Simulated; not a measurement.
**Band-structure calculation, with input and output: TaRu (part 2 of 3)**

Continued. System: TaRu (slab, 16 atoms in the cell). Method: DFT PBE, spin-orbit coupling, plane waves, PAW; cutoff 420 eV, 8×7×1 k-mesh, Gaussian smearing of 0.1 eV. The structure derives from an entry of the Crystallography Open Database. It belongs to a series of runs on one base structure; here: bands of the relaxed slab with spin-orbit coupling.

Geometry of the input (Å; fractional positions):
```
4.5886  0.0000  0.0000
-0.5171  5.4890  0.0000
0.0000  0.0000  23.8855
Ta 0.5692  0.1186  0.3196
Ru 0.5415  0.6251  0.3222
Ta 0.0509  0.7780  0.3597
Ru 0.0595  0.2597  0.3663
Ta 0.5573  0.4628  0.4196
Ru 0.5517  0.9680  0.4204
Ta 0.0735  0.1312  0.4725
Ru 0.0521  0.6375  0.4683
Ta 0.5837  0.7640  0.5275
Ru 0.6051  0.2577  0.5317
Ta 0.0999  0.4323  0.5804
Ru 0.1055  0.9272  0.5796
Ta 0.6063  0.1171  0.6403
Ru 0.5977  0.6355  0.6337
Ta 0.0881  0.7766  0.6804
Ru 0.1157  0.2701  0.6778
```

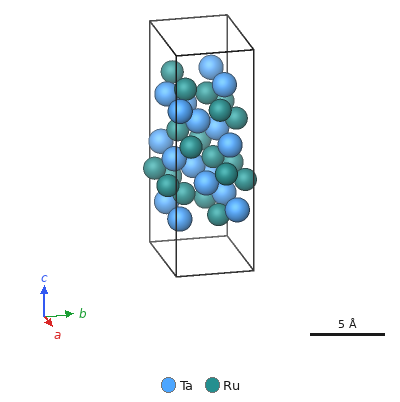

Figure 1. The structure as given in the input (spheres-only view of the 2 × 1 repeat of the cell, with the vacuum cut short, seen slightly off an axis). An atom can appear more than once, as a periodic image.

**The program's output, continued**
```
SCF iter   1: F=—  HF=-126687.480735 eV  |F-HF|=—  |Δ(HF+E_count)|=         —  Δρ=6.75e-2  dr2=6.48e1  dr2_m=0.00e0 (ungated)  ethr=3.10e-3  |M|=0.00e0 ∫|m|=0.00e0 μB  |m|>n=0.0e0 m-floor=0.0e0 τ_xc=0.0e0  β_m=1.00  p=-0.000 e·Å  D=-1.24e-11 V/Å  ΔV_dip=0.00 eV  dr2_dipole=9.42e-8  V_vac-E_F(+/−)=6.33/6.33 eV  ⟨swp⟩=10.2  Hψ=45389  notcnv=0  defer=338
efield: sawtooth ramp at fractional position 0.9800 (placed from the atoms, in the widest stretch of the axis that holds none; the zero of the levels goes with the place), width 0.0400; the density the first Hamiltonian is built on has a dipole p = -0.000 e·Å; the dipole correction subtracts the counter field D = -1.24e-11 V/Å, which shifts the + side's vacuum level by +0.00 eV against the − side's; the planar-averaged density in the ramp window peaks in size at 5.2e-7 e/Å³
preconditioner: auto → LDOS  [metal: Δε(μ)=0.013 eV  Ē_g=5.459 eV  σ=0.100 eV  W_gap=0.07  n_scr=130 (ndim 8)  ℏωp=15.4 eV  f_vac=0.498  D(μ)=13.01/eV (n_scr^D=86)  β→1.0]
spin=Noncollinear: LDOS preconditioning applied to the charge; magnetization (m_x, m_y, m_z) channels mix plain (no charge-response kernel on spin).
SCF iter   2: F=—  HF=-126686.206726 eV  |F-HF|=—  |Δ(HF+E_count)|=    1.27e0  Δρ=6.50e-2  dr2=6.14e1  dr2_m=0.00e0 (ungated)  ethr=3.10e-3  |M|=0.00e0 ∫|m|=0.00e0 μB  |m|>n=0.0e0 m-floor=0.0e0 τ_xc=0.0e0  β_m=0.76  p=-0.001 e·Å  D=-1.78e-4 V/Å  ΔV_dip=0.00 eV  dr2_dipole=6.48e-5  V_vac-E_F(+/−)=3.10/3.09 eV  ⟨swp⟩=4.0  Hψ=19970  notcnv=0  defer=1758
SCF iter   3: F=—  HF=-126678.503036 eV  |F-HF|=—  |Δ(HF+E_count)|=    7.70e0  Δρ=9.77e-3  dr2=1.57e0  dr2_m=0.00e0 (ungated)  ethr=3.10e-3  |M|=0.00e0 ∫|m|=0.00e0 μB  |m|>n=0.0e0 m-floor=0.0e0 τ_xc=0.0e0  β_m=0.73  p=-0.000 e·Å  D=-1.38e-4 V/Å  ΔV_dip=0.00 eV  dr2_dipole=2.47e-5  V_vac-E_F(+/−)=4.73/4.72 eV  ⟨swp⟩=4.0  Hψ=18261  notcnv=0  defer=1730
SCF iter   4: F=—  HF=-126678.291638 eV  |F-HF|=—  |Δ(HF+E_count)|=   2.11e-1  Δρ=3.17e-3  dr2=7.51e-2  dr2_m=0.00e0 (ungated)  ethr=6.75e-4  |M|=0.00e0 ∫|m|=0.00e0 μB  |m|>n=0.0e0 m-floor=0.0e0 τ_xc=0.0e0  β_m=0.71  p=-0.000 e·Å  D=-4.50e-5 V/Å  ΔV_dip=0.00 eV  dr2_dipole=9.10e-6  V_vac-E_F(+/−)=4.36/4.35 eV  ⟨swp⟩=2.2  Hψ=12428  notcnv=0  defer=1746
SCF iter   5: F=—  HF=-126678.285817 eV  |F-HF|=—  |Δ(HF+E_count)|=   5.82e-3  Δρ=1.59e-3  dr2=3.60e-2  dr2_m=0.00e0 (ungated)  ethr=3.24e-5  |M|=0.00e0 ∫|m|=0.00e0 μB  |m|>n=0.0e0 m-floor=0.0e0 τ_xc=0.0e0  β_m=0.68  p=-0.000 e·Å  D=-4.07e-5 V/Å  ΔV_dip=0.00 eV  dr2_dipole=1.57e-7  V_vac-E_F(+/−)=4.25/4.25 eV  ⟨swp⟩=3.0  Hψ=14280  notcnv=0  defer=1746
SCF iter   6: F=—  HF=-126678.284489 eV  |F-HF|=—  |Δ(HF+E_count)|=   1.33e-3  Δρ=5.52e-4  dr2=2.63e-3  dr2_m=0.00e0 (ungated)  ethr=1.55e-5  |M|=0.00e0 ∫|m|=0.00e0 μB  |m|>n=0.0e0 m-floor=0.0e0 τ_xc=0.0e0  β_m=0.65  p=-0.000 e·Å  D=-1.45e-5 V/Å  ΔV_dip=0.00 eV  dr2_dipole=1.52e-8  V_vac-E_F(+/−)=4.20/4.20 eV  ⟨swp⟩=2.0  Hψ=9957  notcnv=0  defer=1746
SCF iter   7: F=—  HF=-126678.284643 eV  |F-HF|=—  |Δ(HF+E_count)|=   1.55e-4  Δρ=2.55e-4  dr2=8.62e-4  dr2_m=0.00e0 (ungated)  ethr=1.13e-6  |M|=0.00e0 ∫|m|=0.00e0 μB  |m|>n=0.0e0 m-floor=0.0e0 τ_xc=0.0e0  β_m=0.63  p=-0.000 e·Å  D=-5.26e-6 V/Å  ΔV_dip=0.00 eV  dr2_dipole=1.30e-8  V_vac-E_F(+/−)=4.18/4.18 eV  ⟨swp⟩=2.9  Hψ=12100  notcnv=0  defer=1746
SCF iter   8: F=—  HF=-126678.284625 eV  |F-HF|=—  |Δ(HF+E_count)|=   1.81e-5  Δρ=7.14e-5  dr2=9.41e-5  dr2_m=0.00e0 (ungated)  ethr=3.72e-7  |M|=0.00e0 ∫|m|=0.00e0 μB  |m|>n=0.0e0 m-floor=0.0e0 τ_xc=0.0e0  β_m=0.71  p=-0.000 e·Å  D=-3.92e-6 V/Å  ΔV_dip=0.00 eV  dr2_dipole=3.46e-8  V_vac-E_F(+/−)=4.16/4.16 eV  ⟨swp⟩=2.0  Hψ=9742  notcnv=0  defer=1746
SCF iter   9: F=—  HF=-126678.284666 eV  |F-HF|=—  |Δ(HF+E_count)|=   4.04e-5  Δρ=3.77e-5  dr2=1.75e-5  dr2_m=0.00e0 (ungated)  ethr=4.05e-8  |M|=0.00e0 ∫|m|=0.00e0 μB  |m|>n=0.0e0 m-floor=0.0e0 τ_xc=0.0e0  β_m=0.64  p=0.000 e·Å  D=7.25e-7 V/Å  ΔV_dip=-0.00 eV  dr2_dipole=4.73e-9  V_vac-E_F(+/−)=4.15/4.15 eV  ⟨swp⟩=2.4  Hψ=12122  notcnv=0  defer=1746
SCF iter  10: F=—  HF=-126678.284667 eV  |F-HF|=—  |Δ(HF+E_count)|=   9.89e-7  Δρ=1.22e-5  dr2=1.29e-6  dr2_m=0.00e0 (ungated)  ethr=7.54e-9  |M|=0.00e0 ∫|m|=0.00e0 μB  |m|>n=0.0e0 m-floor=0.0e0 τ_xc=0.0e0  β_m=0.67  p=-0.000 e·Å  D=-1.80e-6 V/Å  ΔV_dip=0.00 eV  dr2_dipole=4.15e-10  V_vac-E_F(+/−)=4.14/4.14 eV  ⟨swp⟩=2.2  Hψ=11651  notcnv=0  defer=1746
SCF iter  11: F=—  HF=-126678.284668 eV  |F-HF|=—  |Δ(HF+E_count)|=   9.54e-7  Δρ=5.83e-6  dr2=4.23e-7  dr2_m=0.00e0 (ungated)  ethr=5.56e-10  |M|=0.00e0 ∫|m|=0.00e0 μB  |m|>n=0.0e0 m-floor=0.0e0 τ_xc=0.0e0  β_m=0.66  p=0.000 e·Å  D=4.12e-7 V/Å  ΔV_dip=-0.00 eV  dr2_dipole=6.61e-10  V_vac-E_F(+/−)=4.14/4.14 eV  ⟨swp⟩=3.0  Hψ=14175  notcnv=0  defer=1746
SCF iter  12: F=-126678.284668 eV  HF=-126678.284668 eV  |F-HF|=3.01e-8  |Δ(HF+E_count)|=   2.29e-7  Δρ=2.47e-6  dr2=6.32e-8  dr2_m=0.00e0 (ungated)  ethr=4.31e-11  |M|=0.00e0 ∫|m|=0.00e0 μB  |m|>n=0.0e0 m-floor=0.0e0 τ_xc=0.0e0  p=-0.000 e·Å  D=-5.76e-7 V/Å  ΔV_dip=0.00 eV  dr2_dipole=4.34e-11  V_vac-E_F(+/−)=4.14/4.14 eV  ⟨swp⟩=35.1  Hψ=86743  notcnv=0
SCF 1 converged in 12 iterations: F = -126678.284668 eV  dr2 = 6.32e-8
  greatest PAW one-centre occupation: 0.999 electrons in one spin orbital (limit 2), on the Ta atom at site 4 (counted from 0), in its partial waves of l = 0
NSCF: frozen V_eff on 49 k-points
efield: sawtooth ramp at fractional position 0.9800 (kept from the solve that this one continues, or follows in the run), width 0.0400; the density the first Hamiltonian is built on has a dipole p = -0.000 e·Å; the dipole correction subtracts the counter field D = -5.76e-7 V/Å, which shifts the + side's vacuum level by +0.00 eV against the − side's; the planar-averaged density in the ramp window peaks in size at 8.0e-7 e/Å³
WARN: The output density's exchange-correlation potential varies sharply where the density is thin. Do not read a vacuum level from v_tot or v_xc, or from such a field of the output density. On a cell that repeats whose density bears no net charge and no dipole along the vacuum's axis use v_es (v_loc + v_h of the components); under efield.dipole_correction with no amplitude use v_es + v_field, which holds any external_charges[].barrier, or the levels of the report's work_function block, which leave it out; under a non-zero efield.amplitude the vacuum is tilted and has no level; on a cell that repeats and bears such a dipole with no correction it is tilted too, and efield.dipole_correction with no amplitude gives each side of its ramp a level where efield: is served; in a cell that repeats whose density bears a net charge (total_charge, or a fill off its count) it is curved and has none; of a slab under crystal.periodic whose density bears no net charge use v_es, which has a level on each side, short of where the two are joined; of another it falls or rises all the way out and has none; of a slab beside external_charges read slab_vacuum_level instead, which it has where they leave it neutral. The grid or the basis barely resolves most such structure, and the values can differ between equally converged runs; as a rule a tighter scf.convergence.dr2_threshold does not remove it. Where the density itself ripples (under the LDA too) a higher basis.ecutwfc lessens it. The files hold the spikes' plane waves up to the density's cutoff. Files: v_tot_of_output_density and the like, and their columns of v_z.tsv (output.write_potential); v_xc_of_output_density and the like, and their columns of v_comp_z.tsv (output.write_potential_components). Measured: with its Gaussian average of σ = 0.25 Å subtracted twice, the exchange-correlation potential is over 0.1 eV at 803 of the grid points where the equally averaged density (valence and model cores) is under 1e-3 e/Å³, and 0.423 eV at the most among them, at an averaged density of 5.0e-8 e/Å³. The input density's (outcome.potential() and, of a run that writes arrays, v_tot and v_xc) is over 0.1 eV, so measured, at 83 points of its own thin density, 0.149 eV at the most. See output.write_potential in the manual, Limitations
SCF converged after 12 iterations
Magnetization: |M| = 0.0000 μB,  M = (+0.0000, +0.0000, +0.0000) μB
Absolute magnetization: 0.0000 μB (∫|m|)
  site 0: m = (+0.0000, +0.0000, +0.0000) μB, |m| = 0.0000 μB  (R = 1.05 Å)
  site 1: m = (+0.0000, +0.0000, +0.0000) μB, |m| = 0.0000 μB  (R = 1.03 Å)
  site 2: m = (+0.0000, +0.0000, +0.0000) μB, |m| = 0.0000 μB  (R = 1.06 Å)
  site 3: m = (+0.0000, +0.0000, +0.0000) μB, |m| = 0.0000 μB  (R = 1.06 Å)
  site 4: m = (+0.0000, +0.0000, +0.0000) μB, |m| = 0.0000 μB  (R = 1.03 Å)
  site 5: m = (+0.0000, +0.0000, +0.0000) μB, |m| = 0.0000 μB  (R = 1.05 Å)
  site 6: m = (+0.0000, +0.0000, +0.0000) μB, |m| = 0.0000 μB  (R = 1.09 Å)
  site 7: m = (+0.0000, +0.0000, +0.0000) μB, |m| = 0.0000 μB  (R = 1.09 Å)
  site 8: m = (+0.0000, +0.0000, +0.0000) μB, |m| = 0.0000 μB  (R = 1.09 Å)
  site 9: m = (+0.0000, +0.0000, +0.0000) μB, |m| = 0.0000 μB  (R = 1.09 Å)
  site 10: m = (+0.0000, +0.0000, +0.0000) μB, |m| = 0.0000 μB  (R = 1.03 Å)
  site 11: m = (+0.0000, +0.0000, +0.0000) μB, |m| = 0.0000 μB  (R = 1.05 Å)
  site 12: m = (+0.0000, +0.0000, +0.0000) μB, |m| = 0.0000 μB  (R = 1.06 Å)
  site 13: m = (+0.0000, +0.0000, +0.0000) μB, |m| = 0.0000 μB  (R = 1.06 Å)
  site 14: m = (+0.0000, +0.0000, +0.0000) μB, |m| = 0.0000 μB  (R = 1.05 Å)
  site 15: m = (+0.0000, +0.0000, +0.0000) μB, |m| = 0.0000 μB  (R = 1.03 Å)
Free energy (F): -126678.284668 eV
Harris-Foulkes:  -126678.284668 eV  (|F-HF|=3.01e-8)
Internal energy: -126678.212659 eV  (E = F + TS)
E sigma→0 (E₀):  -126678.248664 eV
Entropy (-TS):   -0.072009 eV (-4.501 meV/atom)
Fermi energy:    6.635204 eV
Dipole field:    D = -0.000006 V/Å  (p = -0.000019 e·Å, saw-weighted, corrected)
Work function:   Φ+ = 4.1414 eV   Φ− = 4.1412 eV
Levels:          The Fermi level and band energies are counted from a zero that moves with the ramp; work functions are not
--- Per-component energies (eV) ---
  E_band       = -4785.194935
  E_kinetic    = 7022.575438
  E_local      = -274332.644995  (includes V_loc(G=0)·N_el)
  E_nonlocal   = 2835.520525
  E_hartree    = 132947.261320
  E_xc         = -3258.425501
  E_vxc        = -3529.083918  (∫ρ·V_xc dr)
  E_paw        = -95025.610738  (= ΣΔE_a)
  E_vpaw       = -2676.111218  (= ΣTr[D̂ρ^β])
  E_aug_tail   = -0.000277  (compensation charges beyond the density's cutoff)
  E_efield     = 0.000000  (sawtooth field / dipole correction)
  E_vefield    = -0.000000  (∫n·V_field dr)
  E_ewald      = 103133.111569
  E_smearing   = -0.072009  (= −TS)
  E_closure    = 0.000000  (closes the sum)
  Σ components = -126678.284668   (vs F -126678.284668, Δ=0.00e0)
--- Forces (eV/Å), atoms counted from 1 ---
  atom   1  Ta    -0.01243354    -0.00854830    -0.02552819
  atom   2  Ru     0.00071803     0.00162360    -0.01321722
  atom   3  Ta     0.00773093    -0.00126323     0.00983118
  atom   4  Ru     0.01355247     0.02621008    -0.00400107
  atom   5  Ta     0.00242075    -0.00537309     0.01649771
  atom   6  Ru    -0.00602272    -0.00424373     0.04156587
  atom   7  Ta     0.00429941     0.00217596     0.01563543
  atom   8  Ru     0.00182928    -0.00332837    -0.00212178
  atom   9  Ta    -0.00427090    -0.00208930    -0.01550763
  atom  10  Ru    -0.00191514     0.00326949     0.00213547
  atom  11  Ta    -0.00237733     0.00535053    -0.01645302
  atom  12  Ru     0.00604169     0.00419928    -0.04162059
  atom  13  Ta    -0.00774293     0.00126962    -0.00982320
  atom  14  Ru    -0.01351784    -0.02614851     0.00397644
  atom  15  Ta     0.01243207     0.00849937     0.02550371
  atom  16  Ru    -0.00074111    -0.00158918     0.01318308
  max |Σ_I F_I| component: 5.62e-5 eV/Å
--- Band table (eV; the first three rows and the last of 29) ---
  k-point 0: bands = ["-66.3461", "-66.3461", "-66.3456", "-66.3456", "-66.1252", "-66.1252", "-66.1211", "-66.1211", "-66.0515", "-66.0515", ... 98 levels left out ..., "-25.8808", "-25.8808", "-25.8457", "-25.8457", "-25.8175", "-25.8175", "-25.7971", "-25.7971", "-25.7566", "-25.7566", "-25.7210", "-25.7210", "-25.6936", "-25.6936", "-25.6812", "-25.6812", "-25.6412", "-25.6412", "-25.5946", "-25.5946", "-1.4136", "-1.4136", "-0.3533", "-0.3533", "1.0379", "1.0379", "1.0704", "1.0704", "1.2629",
      "1.2629", "1.4379", "1.4379", "1.4390", "1.4390", "1.7906", "1.7906", "1.8094", "1.8094", "1.8438", "1.8438", "2.0574", "2.0574", "2.0613", "2.0613", "2.2461", "2.2461", "2.4920", "2.4920", "2.4962", "2.4962", "2.6188", "2.6188", "2.7681", "2.7681", "2.8786", "2.8786", "2.8918", "2.8918", "3.0844", "3.0844", "3.1041", "3.1041", "3.3067", "3.3067", "3.4181", "3.4181", "3.4244", "3.4244", "3.5383",
      "3.5383", "3.5585", "3.5585", "3.6913", "3.6913", "3.7706", "3.7706", "3.8572", "3.8572", "3.8675", "3.8675", "4.0378", "4.0378", "4.1389", "4.1389", "4.1465", "4.1465", "4.2281", "4.2281", "4.3357", "4.3357", "4.3641", "4.3641", "4.4121", "4.4121", "4.6295", "4.6295", "4.7147", "4.7147", "4.8442", "4.8442", "4.9445", "4.9445", "4.9972", "4.9972", "5.0309", "5.0309", "5.2461", "5.2461", "5.3247",
      "5.3247", "5.4407", "5.4407", "5.8887", "5.8887", "6.4811", "6.4811", "6.5429", "6.5429", "6.6891", "6.6891", "6.8333", "6.8333", "6.9821", "6.9821", "7.0521", "7.0521", "7.1483", "7.1483", "7.2113", "7.2113", "7.2414", "7.2414", "7.2948", "7.2948", "7.3709", "7.3709", "7.5753", "7.5753", "7.6747", "7.6747", "7.7090", "7.7090", "7.8028", "7.8028", "7.8980", "7.8980", "8.0007", "8.0007", "8.0600",
      "8.0600", "8.1882", "8.1882", "8.3359", "8.3359", "8.4207", "8.4207", "8.4341", "8.4341", "8.5584", "8.5584", "8.6653", "8.6653", "8.7676", "8.7676", "8.8390", "8.8390", "8.9496", "8.9496", "9.1009", "9.1009", "9.1746", "9.1746", "9.5462", "9.5462", "9.6543", "9.6543", "9.8260", "9.8260", "9.9650", "9.9650", "10.0222", "10.0222", "10.1948", "10.1948", "10.2883", "10.2883", "10.3346", "10.3346", "10.4456",
      "10.4456", "10.7417", "10.7417", "10.7512", "10.7512", "10.8421", "10.8421", "10.9957", "10.9957", "11.7027", "11.7027"]
```

Timing: the PBE single point with spin-orbit coupling behind this (16 atoms in its input) took 17 min of wall time on 8 threads of Intel Xeon at 2.6 GHz (Ice Lake), with a peak memory of 14 GiB. Command: `dft run input.yaml --threads 8 --pin off --max-ram 15360MiB --backend cpu --events-out ev --progress --plain --runs-dir out`. The host was shared, and the program was a development build.
